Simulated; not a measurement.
MoS$_{2}$: geometry relaxation (part 1 of 2)

The run: geometry relaxation of MoS$_{2}$ (R3m, 3 atoms in the cell). Method and program: DFT PBE, scalar-relativistic, plane waves, PAW, spin-polarised.

The structure derives from an entry of the Crystallography Open Database. Figures and captions count atoms from 1; the log counts them from 0 in places.

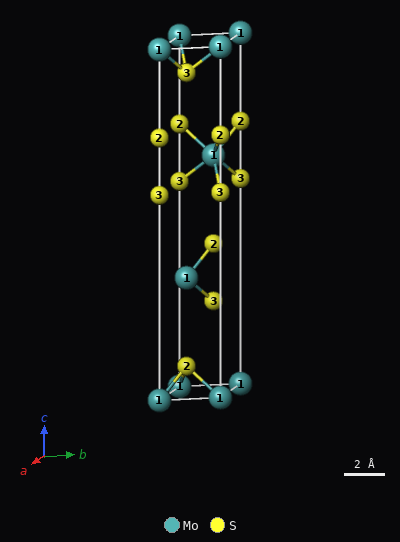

The input geometry (ball-and-stick view of the cell 3 times as large as that of the calculation, set on its symmetry axes, seen slightly off an axis; atoms are numbered from 1 in the order of the input). An atom can appear more than once, as a periodic image.

### Key numbers

| quantity | value |
| --- | --- |
| outcome | converged |
| space group (tolerance 0.01 Å) | R3m (160) |
| electrons treated | 26 |
| free energy | −6762.7615 eV |
| Fermi energy | 11.544 eV |
| gap on the k-point mesh | 0.90 eV |
| net moment of the cell | 0.00 μB |
| integrated absolute moment | 0.00 μB |
| pressure | 2.95 GPa |
| final volume | 53.05 Å³ |
| largest force (length of the vector) at the end | 0.001 eV/Å |
| final cell | a = 6.394 Å, b = 6.394 Å, c = 6.394 Å, α = 28.63°, β = 28.63°, γ = 28.63° |
| hardware | 4 threads of Intel Xeon @ 2.50GHz (Skylake/Cascade Lake), 12 GiB of memory available, shared host |
| wall time | 65 s (CPU time 4.2 min) |
| peak memory | 0.74 GiB |

The program warns: starting moments were lost or changed.

### Input file
```yaml
crystal:
  lattice:
    - [1.5814998946, 0.9130793898, 6.1233282105]
    - [-1.5814998946, 0.9130793898, 6.1233282105]
    - [0.0, -1.8261587797, 6.1233282105]
  atoms:
    - { symbol: Mo, position: [0.0, 0.0, 0.0], spin: 0.05 }
    - { symbol: S, position: [0.7484, 0.7484, 0.7484] }
    - { symbol: S, position: [0.5849, 0.5849, 0.5849] }
basis:
  ecutwfc: 420
  ecutrho_ratio: 4
kpoints:
  mp_grid: { grid: [12, 12, 12] }
hamiltonian:
  xc: pbe
scf:
  occupations: { method: gaussian, width: 0.05 }
  lower_state_search: "off"
output:
  forces: true
  stress: true
  eigenvalues: true
  populations: true
magnetization:
  spin_polarized: true
relax:
  f_tol: 0.02
  max_steps: 40
  cell: { stress_tol: 0.2, fix: [volume] }
checkpoint:
  read: start.run
  write: ck
  compress: false
  write_wavefunctions: false
  write_every: 100000
```

Launched with:
```bash
dft run input.yaml --threads 4 --pin off --max-ram 9216MiB --backend cpu --events-out ev --progress --plain --runs-dir out
```

### What the program printed
```
Warning: checkpoint.read: spin seed differs: saved f585175c40f3…, current f586ef76afa8…; the loaded state replaces the seed-built initial guess (but the starting_ns of a DFT+U solve that opens without the state's occupation matrices), so the run may converge into the producing seed's basin, or, where the symmetry group that follows from this deck's starting moments and starting_ns does not hold the saved magnetisation, lose that magnetisation at its first build. Where atoms have moved since the state was saved, this difference can also decide whether moments are moved with them. A self-consistent run of this deck without the state starts from its starting moments and, under a DFT+U term, its starting_ns
basis.fft_grid_basis auto: the FFT boxes are laid along the combinations [[1, 0, -1], [0, 1, -1], [0, 0, 1]] of the cell's own vectors, 3.163, 3.163 and 6.390 Å long. The dense box has 24×24×45 points. Along the cell's own vectors, as sized, it would have 45×45×45, 3.52 times as many. Of the 6 symmetry operations that the crystal satisfies within crystal.symmetry.tolerance (time reversal apart; of a slab, those that keep its plane) the dense box along the cell's own vectors carries 6, and the one as laid loses 4 of those. basis.fft_grid_basis: typed keeps the cell's own vectors: state it where this run's energies or levels are differenced outside the engine with another run's, or held beside a run that keeps those vectors.
Engine: dft, x86_64-unknown-linux-gnu
Pseudopotentials: kind: paw
Pseudopotential: Mo, paw, valence charge 14, recommended cutoff 420 eV (normal), Mo.paw
Pseudopotential: S, paw, valence charge 6, recommended cutoff 420 eV (normal), S.paw
Functional definition: PBE
  parameter kappa = 0.804
  parameter beta = 0.06672455060314922
  exchange = pbe_x(kappa = kappa, mu = beta*pi^2/3)
  correlation = pbe_c(beta = beta)
Crystal: 3 atoms, lattice volume = 53.054 Å³
Basis set: ecut = 420 eV, 1011 PW (Γ), FFT grids on a1−a3, a2−a3, a3, exchange–correlation on 48×48×90 points (8 copies of the dense FFT grid, shifted against one another)
Bands: 18, of which v1, the nominal top of the filled ones, is band 13 counted from 1 (12 counted from 0)
Symmetry: 6 space group operations
Space group: R3m (ITA 160), of the structure as read, at distance tolerance 3.8e-5 Å
Magnetic group: BNS 160.65 (UNI 1295), of the structure as read, at distance tolerance 3.8e-5 Å
k-points: 189 of 1728 (time reversal used)
Non-local potential: Mo, projectors of the file, l = 0: 3, l = 1: 2, l = 2: 2, l = 3: 1
Non-local potential: S, projectors of the file, l = 0: 2, l = 1: 2, l = 2: 2
PAW form: soft (Blöchl's): semilocal exchange-correlation on the pseudo side does not see the compensation charge
PAW one-centre angular grid: Mo, 590 points (default); XC on 64 Gauss nodes
PAW one-centre angular grid: S, 110 points (default); XC on 64 Gauss nodes
Initial density: read from a saved state, or passed on in memory by an earlier SCF of this step, an earlier step, the calling program or the single point that the run made first
Stability of the state it starts from, as read at its close in the collinear treatment: not read negative (Ritz values of 1 − χ₀K, real part plus size of imaginary part, from 0.71 to 0.73, by its mixing steps under the symmetry group of the SCF that read it); its run was given moments
Starting moments: Σ|m| = 0.05 μB on 1 of 3 sites; this step starts from the density that it was given
Initial wavefunctions: pseudopotential atomic-orbital guess
Functional: x = pbe(κ = 0.804, μ = 0.2195149727645171), c = pbe(β = 0.06672455060314922)
iter 1 solved again at ethr=3.88e-7 eV; its pass at ethr=3.10e-3 eV (dr2=1.01e-4 eV) is discarded
SCF iter   1: F=—  HF=-6762.684500 eV  |F-HF|=—  |Δ(HF+E_count)|=         —  Δρ=4.02e-7 (↑3.97e-7 ↓4.02e-7)  dr2=6.65e-10  dr2_m=8.75e-13  M=0.000 μB ∫|m|=0.000 μB  β_m=0.30  ethr=3.88e-7  ⟨swp⟩=3.0  Hψ=56600  notcnv=0
eigensolver tolerance schedule: the retry pair's looser diagonalisation over-reported the residual by 151684.87 of it (diagonalisation noise at an unbounded share of the residual, at the tolerance the schedule requests for it); recorded, not acted on — ethr = c·dr2/N_el stays at c = 1.0e-1
preconditioner: auto → none  [insulator: Δε(μ)=0.644 eV  Ē_g=9.255 eV  σ=0.050 eV  W_gap=1.00  n_scr=16 (ndim 8)  ℏωp=21.6 eV  f_vac=0.020  D(μ)=0.00/eV (n_scr^D=0)  ε∞_Penn≈6.5]
SCF iter   2: F=—  HF=-6762.684500 eV  |F-HF|=—  |Δ(HF+E_count)|=   6.46e-8  Δρ=2.66e-7 (↑2.66e-7 ↓2.59e-7)  dr2=7.67e-10  dr2_m=5.31e-13  M=0.000 μB ∫|m|=0.000 μB  β_m=0.30  ethr=2.56e-12  ⟨swp⟩=7.0  Hψ=29743  notcnv=0
SCF iter   3: F=-6762.684500 eV  HF=-6762.684500 eV  |F-HF|=8.37e-11  |Δ(HF+E_count)|=  1.27e-10  Δρ=1.74e-7 (↑1.74e-7 ↓1.67e-7)  dr2=1.08e-10  dr2_m=4.21e-13  M=0.000 μB ∫|m|=0.000 μB  ethr=2.56e-12  ⟨swp⟩=1.0  Hψ=16182  notcnv=0
WARN: the starting moments were not kept: the SCF closed with an absolute magnetisation of 7.5e-7 μB, where they sum to 0.05 μB in size (1 site). That is at most 0.1 of that sum. Measured as dr2_m measures the in/out step, that magnetisation stands 6.7e-14 eV from none, at or under the dr2_threshold of 1.0e-7 eV: it is no larger than a step whose dr2_m would equal this threshold. The system may hold no moment; this SCF shows only that its start led to no more than that. This SCF took its magnetisation from a saved state (the deck's checkpoint.read, a session's seed or a resume), or from the single point or search that the run made first, and not from the starting moments. Where the run's atoms have moved since that state, how it is taken is a key of its own (checkpoint.density_extrapolation: follow_atoms, where typed, takes the whole of its magnetisation to them with its atoms, but for some exceptions; the density_extrapolation keyword of a session's seed is the same key). To be rid of a resumed run's state, run its deck in a fresh run directory. To be rid of the state of a single point that the run made first, give starting moments in the input or, where a deck that gives them still makes one, type scf.lower_state_search: off. To try another start, run it without that state.
SCF 1 converged in 3 iterations: F = -6762.684500 eV  dr2 = 1.08e-10
  greatest PAW one-centre occupation: 0.998 electrons in one spin orbital (limit 2), on the Mo atom at site 0 (counted from 0), in its partial waves of l = 0
relax step   1: F+E_penalty+E_count = -6762.68449957 eV  Δ(F+E_penalty+E_count) = +0.000e0 eV  max|allowed force component| = 1.292e0 eV/Å  Δτ_max = 0.0000 Å  P = +9.268 GPa  Ω = 53.054 Å³  fix = [volume]  reactions: volume +9.268 GPa  (3 SCF iters, dr2 threshold 1.00e-7 eV, accepted)
Basis set: ecut = 420 eV, 1017 PW (Γ), FFT grids on a1−a3, a2−a3, a3, exchange–correlation on 48×48×90 points (8 copies of the dense FFT grid, shifted against one another)
Initial density: handed on by an earlier stage of this run
Initial wavefunctions: those handed on with the density
iter 1 solved again at ethr=9.56e-5 eV; its pass at ethr=3.10e-3 eV (dr2=2.49e-2 eV) is discarded
SCF iter   1: F=—  HF=-6762.743659 eV  |F-HF|=—  |Δ(HF+E_count)|=         —  Δρ=3.03e-3 (↑3.02e-3 ↓3.03e-3)  dr2=1.94e-2  dr2_m=1.79e-7  M=0.000 μB ∫|m|=0.000 μB  β_m=0.30  ethr=9.56e-5  ⟨swp⟩=1.1  Hψ=42222  notcnv=0
preconditioner: auto → none  [insulator: Δε(μ)=0.944 eV  Ē_g=8.985 eV  σ=0.050 eV  W_gap=1.00  n_scr=16 (ndim 8)  ℏωp=21.6 eV  f_vac=0.012  D(μ)=0.00/eV (n_scr^D=0)  ε∞_Penn≈6.8]
SCF iter   2: F=—  HF=-6762.740906 eV  |F-HF|=—  |Δ(HF+E_count)|=   2.75e-3  Δρ=1.88e-3 (↑1.87e-3 ↓1.88e-3)  dr2=1.07e-2  dr2_m=1.02e-7  M=0.000 μB ∫|m|=0.000 μB  β_m=0.31  ethr=7.47e-5  ⟨swp⟩=2.9  Hψ=10818  notcnv=0
SCF iter   3: F=—  HF=-6762.739988 eV  |F-HF|=—  |Δ(HF+E_count)|=   9.18e-4  Δρ=1.54e-3 (↑1.54e-3 ↓1.54e-3)  dr2=7.47e-3  dr2_m=6.27e-8  M=0.000 μB ∫|m|=0.000 μB  β_m=0.29  ethr=4.13e-5  ⟨swp⟩=2.0  Hψ=8829  notcnv=0
SCF iter   4: F=—  HF=-6762.738931 eV  |F-HF|=—  |Δ(HF+E_count)|=   1.06e-3  Δρ=3.99e-4 (↑3.99e-4 ↓3.98e-4)  dr2=1.38e-4  dr2_m=1.47e-8  M=0.000 μB ∫|m|=0.000 μB  β_m=0.42  ethr=2.87e-5  ⟨swp⟩=2.3  Hψ=8828  notcnv=0
SCF iter   5: F=—  HF=-6762.738939 eV  |F-HF|=—  |Δ(HF+E_count)|=   8.68e-6  Δρ=1.14e-4 (↑1.14e-4 ↓1.14e-4)  dr2=1.73e-5  dr2_m=2.77e-9  M=0.000 μB ∫|m|=0.000 μB  β_m=0.49  ethr=5.32e-7  ⟨swp⟩=2.4  Hψ=11210  notcnv=0
SCF iter   6: F=—  HF=-6762.738942 eV  |F-HF|=—  |Δ(HF+E_count)|=   2.79e-6  Δρ=4.89e-5 (↑4.89e-5 ↓4.89e-5)  dr2=1.69e-5  dr2_m=5.10e-10  M=0.000 μB ∫|m|=0.000 μB  β_m=0.38  ethr=6.67e-8  ⟨swp⟩=2.1  Hψ=9507  notcnv=0
SCF iter   7: F=—  HF=-6762.738939 eV  |F-HF|=—  |Δ(HF+E_count)|=   2.90e-6  Δρ=1.57e-5 (↑1.55e-5 ↓1.57e-5)  dr2=3.19e-7  dr2_m=2.93e-10  M=0.000 μB ∫|m|=0.000 μB  β_m=0.48  ethr=6.49e-8  ⟨swp⟩=2.2  Hψ=8588  notcnv=0
SCF iter   8: F=-6762.738939 eV  HF=-6762.738939 eV  |F-HF|=6.28e-10  |Δ(HF+E_count)|=   3.49e-8  Δρ=3.11e-6 (↑3.04e-6 ↓3.11e-6)  dr2=9.74e-9  dr2_m=5.70e-11  M=0.000 μB ∫|m|=0.000 μB  ethr=1.15e-9  ⟨swp⟩=4.8  Hψ=25180  notcnv=0
the starting moments were not kept: the SCF closed with an absolute magnetisation of 5.4e-6 μB, where they sum to 0.05 μB in size (1 site). That is at most 0.1 of that sum. Measured as dr2_m measures the in/out step, that magnetisation stands 6.4e-12 eV from none, at or under the dr2_threshold of 3.0e-7 eV: it is no larger than a step whose dr2_m would equal this threshold.
SCF 2 converged in 8 iterations: F = -6762.738939 eV  dr2 = 9.74e-9
relax step   2: F+E_penalty+E_count = -6762.73893914 eV  Δ(F+E_penalty+E_count) = -5.444e-2 eV  max|allowed force component| = 5.389e-1 eV/Å  Δτ_max = 0.0729 Å  P = +1.527 GPa  Ω = 53.054 Å³  fix = [volume]  reactions: volume +1.527 GPa  (8 SCF iters, dr2 threshold 3.00e-7 eV, accepted)
iter 1 solved again at ethr=1.35e-5 eV; its pass at ethr=3.10e-3 eV (dr2=3.50e-3 eV) is discarded
SCF iter   1: F=—  HF=-6762.761813 eV  |F-HF|=—  |Δ(HF+E_count)|=         —  Δρ=9.67e-4 (↑9.58e-4 ↓9.67e-4)  dr2=3.59e-3  dr2_m=2.15e-7  M=0.000 μB ∫|m|=0.000 μB  β_m=0.30  ethr=1.35e-5  ⟨swp⟩=2.0  Hψ=43902  notcnv=0
preconditioner: auto → none  [insulator: Δε(μ)=0.891 eV  Ē_g=9.016 eV  σ=0.050 eV  W_gap=1.00  n_scr=16 (ndim 8)  ℏωp=21.6 eV  f_vac=0.012  D(μ)=0.00/eV (n_scr^D=0)  ε∞_Penn≈6.8]
SCF iter   2: F=—  HF=-6762.761573 eV  |F-HF|=—  |Δ(HF+E_count)|=   2.41e-4  Δρ=8.89e-4 (↑8.88e-4 ↓8.89e-4)  dr2=2.80e-3  dr2_m=1.23e-7  M=0.000 μB ∫|m|=0.000 μB  β_m=0.26  ethr=1.35e-5  ⟨swp⟩=2.0  Hψ=8799  notcnv=0
SCF iter   3: F=—  HF=-6762.761251 eV  |F-HF|=—  |Δ(HF+E_count)|=   3.22e-4  Δρ=4.98e-4 (↑4.94e-4 ↓4.98e-4)  dr2=4.26e-4  dr2_m=9.58e-8  M=0.000 μB ∫|m|=0.000 μB  β_m=0.33  ethr=1.08e-5  ⟨swp⟩=2.0  Hψ=7544  notcnv=0
SCF iter   4: F=—  HF=-6762.761209 eV  |F-HF|=—  |Δ(HF+E_count)|=   4.18e-5  Δρ=1.92e-4 (↑1.91e-4 ↓1.92e-4)  dr2=3.37e-5  dr2_m=2.50e-8  M=0.000 μB ∫|m|=0.000 μB  β_m=0.41  ethr=1.64e-6  ⟨swp⟩=2.3  Hψ=9161  notcnv=0
SCF iter   5: F=—  HF=-6762.761215 eV  |F-HF|=—  |Δ(HF+E_count)|=   6.23e-6  Δρ=5.10e-5 (↑5.10e-5 ↓5.06e-5)  dr2=3.41e-6  dr2_m=4.05e-9  M=0.000 μB ∫|m|=0.000 μB  β_m=0.44  ethr=1.30e-7  ⟨swp⟩=2.3  Hψ=10018  notcnv=0
SCF iter   6: F=—  HF=-6762.761216 eV  |F-HF|=—  |Δ(HF+E_count)|=   7.24e-7  Δρ=2.14e-5 (↑2.14e-5 ↓2.13e-5)  dr2=1.80e-6  dr2_m=1.15e-9  M=0.000 μB ∫|m|=0.000 μB  β_m=0.38  ethr=1.31e-8  ⟨swp⟩=2.1  Hψ=9382  notcnv=0
iter 7 did not close the SCF: its close was put off for a magnetic moment that had not settled (scf_convergence_deferred on its scf_iter line)
SCF iter   7: F=-6762.761215 eV  HF=-6762.761215 eV  |F-HF|=1.36e-9  |Δ(HF+E_count)|=   2.03e-7  Δρ=5.55e-6 (↑5.16e-6 ↓5.55e-6)  dr2=3.04e-8  dr2_m=3.57e-10  M=0.000 μB ∫|m|=0.000 μB  β_m=0.58  ethr=1.15e-9  ⟨swp⟩=2.9  Hψ=25060  notcnv=0
SCF iter   8: F=-6762.761215 eV  HF=-6762.761215 eV  |F-HF|=6.48e-10  |Δ(HF+E_count)|=   9.33e-9  Δρ=9.08e-7 (↑9.08e-7 ↓8.37e-7)  dr2=1.77e-9  dr2_m=3.76e-11  M=0.000 μB ∫|m|=0.000 μB  ethr=1.17e-10  ⟨swp⟩=1.9  Hψ=20140  notcnv=0
the starting moments were not kept: the SCF closed with an absolute magnetisation of 4.6e-6 μB, where they sum to 0.05 μB in size (1 site). That is at most 0.1 of that sum. Measured as dr2_m measures the in/out step, that magnetisation stands 4.6e-12 eV from none, at or under the dr2_threshold of 3.0e-7 eV: it is no larger than a step whose dr2_m would equal this threshold.
SCF 3 converged in 8 iterations: F = -6762.761215 eV  dr2 = 1.77e-9
```
